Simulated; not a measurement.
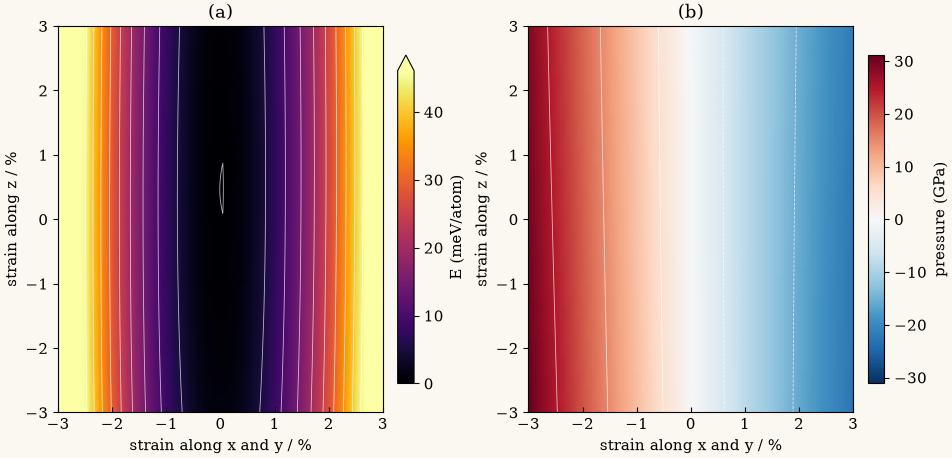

C (Fmmm, No. 69; 2 atoms in the cell). The cell is strained homogeneously, by one strain along x and y and another along z, with fractional coordinates fixed (x along [1 0 0], z along [0 0 1] of the conventional cell). Coordinates scanned: (1) strain along x and y; (2) strain along z. The grid has 5 × 5 points. Points are written as (first, second). Energies: meV/atom, counted from the lowest grid point. Method: DFT LDA, scalar-relativistic, plane waves, PAW. Settings: cutoff 420 eV, k-mesh 16×16×16, gaussian smearing 0.03 eV, no spin polarisation.

Panel (a) is the energy and panel (b) the computed pressure on the same grid.

In the figure: a smooth colour map with a few white contour lines, one colour for all values above the top of the scale. Between grid points the surface is interpolated.

How does the pressure vary over the map, and what is it at the lowest grid point?

It runs from −22.8 GPa at (3.0 %, −3.0 %) to 31.1 GPa at (−3.0 %, −3.0 %). At the lowest grid point, (0.0 %, 0.0 %), it is 0.0 GPa.

```csv
"strain along z ↓, strain along x and y →",−3.0,−1.5,0.0,1.5,3.0
3.0,28.9,13.3,−0.2,−11.8,−21.9
1.5,29.4,13.6,−0.1,−11.9,−22.1
0.0,29.9,13.9,0.0,−12.0,−22.4
−1.5,30.5,14.3,0.2,−12.0,−22.6
−3.0,31.1,14.6,0.3,−12.1,−22.8
```
